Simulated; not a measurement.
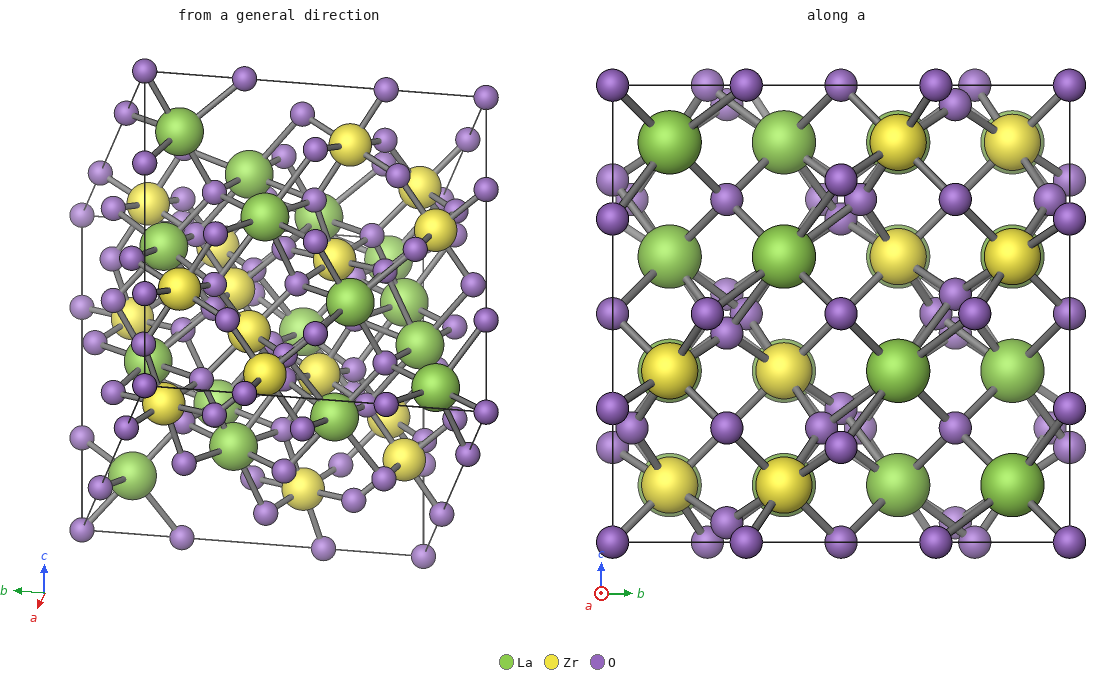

This ball-and-stick model is shown from a general direction and along the a axis. The edges of the conventional unit cell are marked.

Bond cut-offs: La–O up to 3.31 Å, O–Zr up to 2.65 Å (cut-off distances).

The composition is La$_{2}$Zr$_{2}$O$_{7}$.

### What are the neighbours of Zr?

Six O in a distorted octahedral arrangement. Not all metal-metal contacts are counted.

### What extended units do the bonds make?

The bonds build a three-dimensional framework.

The initial geometry was a structure as deposited in the Crystallography Open Database. The atoms were relaxed in a fixed cell with DFT, PBE, plane-wave PAW, scalar-relativistic.

Run time: the run behind this (22 atoms in its input) took 1.8 min of wall time on one thread of Arm Neoverse V1, with a peak memory of 0.76 GiB. The host was shared, and the program was a development build.
